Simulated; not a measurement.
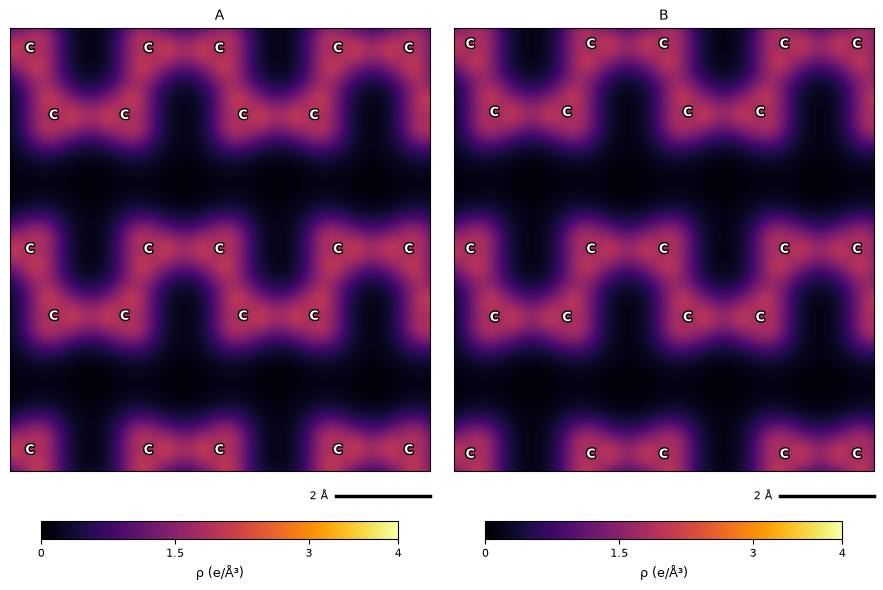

C. The valence electron density of two cells that differ in size, on the (110) plane of each (indices in the axes of the calculation cell), at one length scale and on one colour scale: B has 5.7 Å³ an atom and A 5.3.

Computed with an electronic-structure code, Kohn-Sham DFT of a periodic cell, PBE, built-in PAW.

The density is the valence pseudo-density of a PAW calculation; it isn't the true density close to the nuclei.

What does the compression do to the bonding and the properties?

From the larger cell to the smaller, the shortest C–C contact goes from 1.54 to 1.51 Å, and the density at its midpoint from 1.6 to 1.7 e/Å³; the pressure goes from 3.2 to 34 GPa; the Kohn–Sham gap goes from 3.4 eV to 3.2 eV.

Run times: of two timed runs behind this (PBE single point; inputs of 4 atoms), the shorter needed 2.6 s of wall time and the longer 3.7 s, on one thread of Intel Xeon at 2.3 GHz. The hosts were shared, and the program was a development build.
